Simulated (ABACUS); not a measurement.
## Geometry relaxation of Ir (part 3 of 3)

The same run, continued: Ir (1 atom in the cell); Kohn-Sham DFT of a periodic cell, AM05, SG15 ONCV 1.2 PBE, no spin polarisation (ABACUS 3.10.1); cutoff 925.19 eV, 10×10×10 k-mesh, fermi-dirac of 0.05 eV. The structure derives from an entry of the Crystallography Open Database.

Geometry of the input (Å; fractional positions):
```
0.0000  1.9156  1.9156
1.9156  0.0000  1.9156
1.9156  1.9156  0.0000
Ir 0.0000  0.0000  0.0000
```

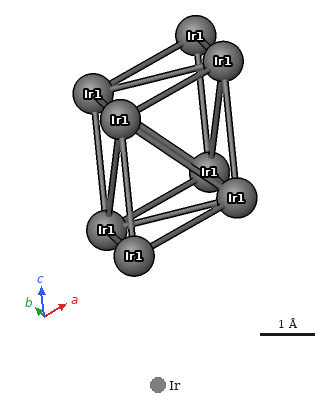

Figure 1. The geometry at step 3 of the log (ball-and-stick view of the cell of the calculation, seen slightly off an axis; atoms are numbered from 1 in the order of the input).

What the program printed, continued
```
 -------------------------------------------
 STEP OF RELAXATION : 6
 -------------------------------------------

[... set-up of the moved cell ...]

 PW ALGORITHM --------------- ION=   6  ELEC=   1--------------------------------
 Notice: Threshold on eigenvalues was too large.
 hsover_error=0.170000 > DRHO=0.000000
 Origin diag ethr = 0.010000
 New diag ethr = 0.000000

 Density error is 0.000000001685
                          Error Threshold = 0.000000000010
----------------------------------------------------------
     Energy           Rydberg                 eV
----------------------------------------------------------
 E_KohnSham     -212.2593877687      -2887.9371276452
 E_KS(sigma->0) -212.2590662040      -2887.9327525335
 E_Harris       -212.2590115786      -2887.9320093176
 E_band         -5.8190706277        -79.1725176006
 E_one_elec     -37.5354895676       -510.6965353387
 E_Hartree      29.5514444151        402.0680281754
 E_xc           -20.8654894065       -283.8895474873
 E_Ewald        -183.4092100803      -2495.4103227711
 E_entropy(-TS) -0.0006431293        -0.0087502235
 E_descf        0.0000000000         0.0000000000
 E_exx          0.0000000000         0.0000000000
 E_Fermi        1.9256571919         26.1999102046
----------------------------------------------------------

 charge density convergence is achieved
 final etot is -2887.93712764522 eV
 EFERMI = 26.19991020464 eV

 STATE ENERGY(eV) AND OCCUPATIONS    NSPIN == 1
 1/12 kpoint (Cartesian) = 0.00000 0.00000 0.00000 (893 pws)
       1     -66.957294       0.002000
       2     -23.245107       0.002000
       3     -23.245107       0.002000
       4     -23.245107       0.002000
       5      14.671206       0.002000
       6      22.121947       0.002000
       7      22.121947       0.002000
       8      22.121947       0.002000
       9      24.920077       0.002000
      10      24.920077       0.002000
      11      39.499035       0.000000
      12      45.116072       0.000000
      13      45.116072       0.000000

 2/12 kpoint (Cartesian) = 0.02616 0.02616 0.02616 (914 pws)
       1     -66.950655       0.016000
       2     -23.327748       0.016000
       3     -23.256386       0.016000
       4     -23.256386       0.016000
       5      15.117889       0.016000
       6      21.888347       0.016000
       7      22.306463       0.016000
       8      22.306463       0.016000
       9      24.804673       0.016000
      10      24.804673       0.016000
      11      40.264943       0.000000
      12      43.401435       0.000000
      13      45.871020       0.000000

 3/12 kpoint (Cartesian) = 0.05231 0.05231 0.05231 (914 pws)
       1     -66.933247       0.016000
       2     -23.540758       0.016000
       3     -23.285801       0.016000
       4     -23.285801       0.016000
       5      16.277545       0.016000
       6      21.522000       0.016000
       7      22.590186       0.016000
       8      22.590186       0.016000
       9      24.810770       0.016000
      10      24.810770       0.016000
      11      40.653136       0.000000
      12      42.063744       0.000000
      13      47.943950       0.000000

 4/12 kpoint (Cartesian) = 0.07847 0.07847 0.07847 (905 pws)
       1     -66.911671       0.016000
       2     -23.797703       0.016000
       3     -23.321933       0.016000
       4     -23.321933       0.016000
       5      17.419746       0.016000
       6      21.950394       0.016000
       7      22.456756       0.016000
       8      22.456756       0.016000
       9      25.541963       0.016000
      10      25.541963       0.016000
      11      38.149626       0.000000
      12      41.693995       0.000000
      13      49.235105       0.000000

 5/12 kpoint (Cartesian) = 0.10463 0.10463 0.10463 (899 pws)
       1     -66.894168       0.016000
       2     -24.000754       0.016000
       3     -23.350983       0.016000
       4     -23.350983       0.016000
       5      17.763900       0.016000
       6      22.151295       0.016000
       7      22.151295       0.016000
       8      23.772734       0.016000
       9      26.579447       0.000008
      10      26.579447       0.000008
      11      35.236493       0.000000
      12      39.816136       0.000000
      13      46.321327       0.000000

 6/12 kpoint (Cartesian) = 0.13079 0.13079 0.13079 (886 pws)
       1     -66.887472       0.008000
       2     -24.077230       0.008000
       3     -23.362037       0.008000
       4     -23.362037       0.008000
       5      17.768038       0.008000
       6      22.019543       0.008000
       7      22.019543       0.008000
       8      25.143482       0.008000
       9      27.071197       0.000000
      10      27.071197       0.000000
      11      33.449612       0.000000
      12      39.163503       0.000000
      13      45.171449       0.000000

[... levels at 6 further k points ...]

------------------------------------------------------------------------------------------
 TOTAL-FORCE (eV/Angstrom)
------------------------------------------------------------------------------------------
                       Ir1         0.0000000000         0.0000000000         0.0000000000
------------------------------------------------------------------------------------------

----------------------------------------------------------------
 TOTAL-STRESS (KBAR)
----------------------------------------------------------------
         0.1348334454         0.0000000000        -0.0000000000
         0.0000000000         0.1348334454        -0.0000000000
         0.0000000000        -0.0000000000         0.1348334454
----------------------------------------------------------------
 TOTAL-PRESSURE: 0.134833 KBAR

 Largest gradient in force is 0.000000 eV/A.
 Threshold is 0.020000 eV/A.

 Largest gradient in stress is 0.134833 kbar.
 Threshold is 0.200000 kbar.

 Relaxation is converged!

 --------------------------------------------
 !FINAL_ETOT_IS -2887.9371276452170605 eV
 --------------------------------------------
```

Trajectory as extended XYZ (Å, eV, eV/Å), 6 frames, from step=0 to step=5
```
1
Lattice="0.0000 1.9156 1.9156 1.9156 0.0000 1.9156 1.9156 1.9156 0.0000" Properties=species:S:1:pos:R:3:forces:R:3 step=0 energy=-2887.93641 pressure_GPa=-2.53
Ir    0.0000    0.0000    0.0000    0.0000   0.0000   0.0000
1
Lattice="0.0000 1.8943 1.8943 1.8943 0.0000 1.8943 1.8943 1.8943 0.0000" Properties=species:S:1:pos:R:3:forces:R:3 step=1 energy=-2887.92418 pressure_GPa=11.44
Ir    0.0000    0.0000    0.0000    0.0000   0.0000   0.0000
1
Lattice="0.0000 1.9115 1.9115 1.9115 -0.0000 1.9115 1.9115 1.9115 0.0000" Properties=species:S:1:pos:R:3:forces:R:3 step=2 energy=-2887.93713 pressure_GPa=-0.04
Ir    0.0000    0.0000    0.0000    0.0000   0.0000   0.0000
1
Lattice="0.0000 1.9115 1.9115 1.9115 -0.0000 1.9115 1.9115 1.9115 0.0000" Properties=species:S:1:pos:R:3:forces:R:3 step=3 energy=-2887.93713 pressure_GPa=-0.02
Ir    0.0000    0.0000    0.0000    0.0000   0.0000   0.0000
1
Lattice="0.0000 1.9115 1.9115 1.9115 -0.0000 1.9115 1.9115 1.9115 0.0000" Properties=species:S:1:pos:R:3:forces:R:3 step=4 energy=-2887.93713 pressure_GPa=-0.04
Ir    0.0000    0.0000    0.0000    0.0000   0.0000   0.0000
1
Lattice="0.0000 1.9115 1.9115 1.9115 -0.0000 1.9115 1.9115 1.9115 0.0000" Properties=species:S:1:pos:R:3:forces:R:3 step=5 energy=-2887.93713 pressure_GPa=0.01
Ir    0.0000    0.0000    0.0000    0.0000   0.0000   0.0000
```

Key numbers

```json
{"quantity": "outcome", "value": "converged"}
{"quantity": "space group (tolerance 0.01 Å)", "value": "Fm-3m (225)"}
{"quantity": "electrons treated", "value": "17"}
{"quantity": "free energy", "value": "−2887.9371 eV"}
{"quantity": "Fermi energy", "value": "26.200 eV"}
{"quantity": "gap on the k-point mesh", "value": "none (metallic)"}
{"quantity": "pressure", "value": "0.01 GPa"}
{"quantity": "final volume", "value": "13.97 Å³"}
{"quantity": "largest force (length of the vector) at the end", "value": "under 0.001 eV/Å"}
{"quantity": "final cell", "value": "a = 2.703 Å, b = 2.703 Å, c = 2.703 Å, α = 60.00°, β = 60.00°, γ = 60.00°"}
{"quantity": "hardware", "value": "4 threads of Intel Xeon (Emerald Rapids), 16 GiB of memory available, shared host"}
```

Notes

Spin–orbit coupling is left out, which matters for Ir.
